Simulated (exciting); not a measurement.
# DyAl (Pm-3m) in exciting: reference runs

Reference runs on DyAl: the cell as given.

Everything below comes from runs of exciting sodium. Logs are shortened: lines on timing, memory, paths and dates and some standing lists are left out, and cuts for length are marked.

**1. The structure**

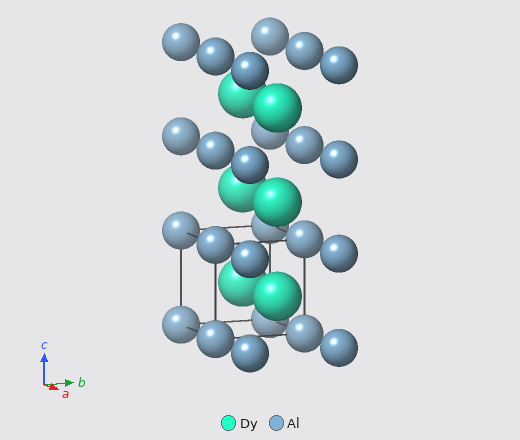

The structure, seen slightly off an axis (dysprosium teal, aluminium light blue).

The cell comes from a database or a generator and needn't be the stable form of this composition.

**2. Single point, PBEsol, collinear spin, ferromagnetic start**

input.xml

```xml
<input>
  <title>DyAl</title>
  <structure speciespath="./" tshift="false">
    <crystal scale="1">
      <basevect>6.771953376233 0.000000000000 0.000000000000</basevect>
      <basevect>0.000000000000 6.771953376233 0.000000000000</basevect>
      <basevect>0.000000000000 0.000000000000 6.771953376233</basevect>
    </crystal>
    <species speciesfile="Dy.xml" rmt="2.3">
      <atom coord="0.500000000000 0.500000000000 0.500000000000" bfcmt="0 0 -8"/>
    </species>
    <species speciesfile="Al.xml" rmt="2">
      <atom coord="0.000000000000 0.000000000000 0.000000000000" bfcmt="0 0 0"/>
    </species>
  </structure>
  <groundstate do="fromscratch" ngridk="8 8 8" rgkmax="8.3" gmaxvr="14" lmaxapw="10" lmaxmat="10" lmaxvr="8" xctype="GGA_PBE_SOL" stype="Fermi Dirac" swidth="0.00183747" nempty="26" ValenceRelativity="iora*" epsengy="1e-05" epspot="1e-05" maxscl="90" tforce="true" outputlevel="normal">
    <spin reducebf="0.5"/>
  </groundstate>
</input>
```

Potentials or basis: all-electron LAPW+lo, shipped species files, valence relativity iora*.

Command:

```sh
$ OMP_NUM_THREADS=1 exciting_smp
```

INFO.OUT:

```text
================================================================================
EXCITING SODIUM started
[... 10 lines left out ...]

 Lattice vectors (cartesian) :
      6.7719533762      0.0000000000      0.0000000000
      0.0000000000      6.7719533762      0.0000000000
      0.0000000000      0.0000000000      6.7719533762

 Reciprocal lattice vectors (cartesian) :
      0.9278246553      0.0000000000      0.0000000000
      0.0000000000      0.9278246553      0.0000000000
      0.0000000000      0.0000000000      0.9278246553

 Unit cell volume                           :     310.5573971965
 Brillouin zone volume                      :       0.7987258255

 Species :    1 (Dy)
     parameters loaded from                 :    Dy.xml
     name                                   :    dysprosium
     nuclear charge                         :     -66.00000000
     electronic charge                      :      66.00000000
     atomic mass                            :  296219.37880000
     muffin-tin radius                      :       2.30000000
     # of radial points in muffin-tin       :     450

     atomic positions (lattice) :
       1 :   0.50000000  0.50000000  0.50000000

     magnetic fields (cartesian) :
       1 :   0.00000000  0.00000000 -8.00000000

 Species :    2 (Al)
     parameters loaded from                 :    Al.xml
     name                                   :    aluminium
     nuclear charge                         :     -13.00000000
     electronic charge                      :      13.00000000
     atomic mass                            :   49184.33493000
     muffin-tin radius                      :       2.00000000
     # of radial points in muffin-tin       :     300

     atomic positions (lattice) :
       1 :   0.00000000  0.00000000  0.00000000

     magnetic fields (cartesian) :
       1 :   0.00000000  0.00000000  0.00000000

 Total number of atoms per unit cell        :       2

 Spin treatment                             :    spin-polarised
 Global magnetic field (cartesian) :        0.00000000   0.00000000   0.00000000
 collinear magnetisation in z-direction

 Number of Bravais lattice symmetries       :      48
 Number of crystal symmetries               :      48

 k-point grid                               :       8    8    8
 Total number of k-points                   :      35
 k-point set is reduced with crystal symmetries

 R^MT_min * |G+k|_max (rgkmax)              :       8.30000000
 Species with R^MT_min                      :       2 (Al)
 Maximum |G+k| for APW functions            :       4.15000000
 Maximum |G| for potential and density      :      14.00000000

 G-vector grid sizes                        :      32    32    32
 Total number of G-vectors                  :   14363

 Maximum angular momentum used for
     APW functions                          :      10
     computing H and O matrix elements      :      10
     potential and density                  :       8
     inner part of muffin-tin               :       2

 Total nuclear charge                       :     -79.00000000
 Total electronic charge                    :      79.00000000
 Total core charge                          :      50.00000000
 Total valence charge                       :      29.00000000

 Number of empty states                     :      26
 Total number of valence states             :      82

 Maximum Hamiltonian size                   :     416
 Maximum number of plane-waves              :     389
 Total number of local-orbitals             :      27

 Exchange-correlation type                  :      22
     PBEsol, Phys. Rev. Lett. 100, 136406 (2008)
     Generalised gradient approximation (GGA)

[... 20 lines left out ...]
+ SCF iteration number :    1                                                  +
++++++++++++++++++++++++++++++++++++++++++++++++++++++++++++++++++++++++++++++++
 Total energy                               :    -12176.35353312
 _______________________________________________________________
 Fermi energy                               :         0.37619817
 Kinetic energy                             :     13723.41041410
 Coulomb energy                             :    -25627.01137981
 Exchange energy                            :      -267.95931428
 Correlation energy                         :        -4.79325314
 No external B-field energy in total energy

 DOS at Fermi energy (states/Ha/cell)       :       218.66483016

 Electron charges :
     core                                   :        50.00000000
     core leakage                           :         0.00154798
     valence                                :        29.00000000
     interstitial                           :         7.55311509
     charge in muffin-tin spheres :
                  atom     1    Dy          :        60.13560946
                  atom     2    Al          :        11.31127545
     total charge in muffin-tins            :        71.44688491
     total charge                           :        79.00000000
[... 338 lines left out ...]
 Moments :
     interstitial                           :         0.08459611
     moment in muffin-tin spheres :
                  atom     1    Dy          :         4.63768732
                  atom     2    Al          :        -0.02532883
     total moment in muffin-tins            :         4.61235849
     total moment                           :         4.69695460

 RMS change in effective potential (target) :  0.137083E-02  ( 0.100000E-04)
 Absolute change in total energy   (target) :  0.323527      ( 0.100000E-04)
 Charge distance                   (target) :  0.187015E-03  ( 0.100000E-04)
 Abs. change in max-nonIBS-force   (target) :   0.00000      ( 0.500000E-04)

++++++++++++++++++++++++++++++++++++++++++++++++++++++++++++++++++++++++++++++++
[... 43 further cycles ...]
+ SCF iteration number :   54                                                  +
++++++++++++++++++++++++++++++++++++++++++++++++++++++++++++++++++++++++++++++++
 Total energy                               :    -12406.75185230
 _______________________________________________________________
 Fermi energy                               :         0.28900782
 Kinetic energy                             :     13585.67319646
 Coulomb energy                             :    -25713.76426405
 Exchange energy                            :      -273.78115726
 Correlation energy                         :        -4.87962744
 No external B-field energy in total energy

 DOS at Fermi energy (states/Ha/cell)       :       387.52447823

 Electron charges :
     core                                   :        50.00000000
     core leakage                           :         0.00149738
     valence                                :        29.00000000
     interstitial                           :         4.94448544
     charge in muffin-tin spheres :
                  atom     1    Dy          :        63.19063280
                  atom     2    Al          :        10.86488176
     total charge in muffin-tins            :        74.05551456
     total charge                           :        79.00000000
[... 343 lines left out ...]
 Moments :
     interstitial                           :         0.08352245
     moment in muffin-tin spheres :
                  atom     1    Dy          :         4.64270657
                  atom     2    Al          :        -0.02556408
     total moment in muffin-tins            :         4.61714249
     total moment                           :         4.70066494

 RMS change in effective potential (target) :  0.854100E-08  ( 0.100000E-04)
 Absolute change in total energy   (target) :  0.808805E-05  ( 0.100000E-04)
 Charge distance                   (target) :  0.322489E-08  ( 0.100000E-04)
 Abs. change in max-nonIBS-force   (target) :   0.00000      ( 0.500000E-04)

++++++++++++++++++++++++++++++++++++++++++++++++++++++++++++++++++++++++++++++++
| Convergency criteria checked for the last 2 iterations                       +
| Convergence targets achieved. Performing final SCF iteration                 +
++++++++++++++++++++++++++++++++++++++++++++++++++++++++++++++++++++++++++++++++
 Total energy                               :    -12406.75184340
 _______________________________________________________________
 Fermi energy                               :         0.28900782
 Kinetic energy                             :     13585.67320204
 Coulomb energy                             :    -25713.76426096
 Exchange energy                            :      -273.78115703
 Correlation energy                         :        -4.87962744
 No external B-field energy in total energy

 DOS at Fermi energy (states/Ha/cell)       :       387.52447270

 Electron charges :
     core                                   :        50.00000000
     core leakage                           :         0.00149738
     valence                                :        29.00000000
     interstitial                           :         4.94448556
     charge in muffin-tin spheres :
                  atom     1    Dy          :        63.19063266
                  atom     2    Al          :        10.86488178
     total charge in muffin-tins            :        74.05551444
     total charge                           :        79.00000000

 Moments :
     interstitial                           :         0.08352244
     moment in muffin-tin spheres :
                  atom     1    Dy          :         4.64270647
                  atom     2    Al          :        -0.02556408
     total moment in muffin-tins            :         4.61714239
     total moment                           :         4.70066483

++++++++++++++++++++++++++++++++++++++++++++++++++++++++++++++++++++++++++++++++
+ Self-consistent loop stopped                                                 +
++++++++++++++++++++++++++++++++++++++++++++++++++++++++++++++++++++++++++++++++
 STATE.OUT is written

--------------------------------------------------------------------------------
- Writing atomic positions and forces                                          -
--------------------------------------------------------------------------------

 Atomic positions (lattice) :
 atom     1  Dy  :     0.50000000    0.50000000    0.50000000
 atom     2  Al  :     0.00000000    0.00000000    0.00000000

 Total atomic forces including IBS (cartesian) :
 atom     1  Dy  :    -0.00000000   -0.00000000    0.00000000
 atom     2  Al  :     0.00000000    0.00000000    0.00000000

 Atomic force components including IBS (cartesian) :
 atom     1  Dy  :     0.00000000    0.00000000    0.00000000   HF force
                 :     0.00000000    0.00000000    0.00000000   core correction
                 :     0.00000000    0.00000000    0.00000000   IBS correction
 atom     2  Al  :    -0.00000000    0.00000000    0.00000000   HF force
                 :    -0.00000000    0.00000000    0.00000000   core correction
                 :     0.00000000   -0.00000000    0.00000000   IBS correction

********************************************************************************
[... 7 lines left out ...]
| EXCITING SODIUM stopped                                                      =
================================================================================
```

Run time: 12 min. Hardware: 1 thread of Arm Neoverse V1, shared host; peak memory 0.18 GiB.

What came out:

| Quantity | Value |
| --- | --- |
| Free energy | -337605.0200 eV |
| Band gap on the k mesh | none (metal or under the smearing width) |
| Net moment | 4.70 μB per cell |
| Site moments | Dy +4.64; Al -0.03 μB |
| All electrons inside the program's atomic spheres | Dy 63.19; Al 10.86 (radii Dy 2.3, Al 2.0 bohr) |

Caveat: the magnetic or orbital state may not be the lowest; the log's total energy holds no entropy term; the free energy is that total less TS from the occupations; spin-orbit coupling is left out, which moves the levels of the heavy elements; without U or exact exchange the open f shell lies at the Fermi level, which spoils levels, moments and volumes. The state reached can hang on the start; a lower one may exist.
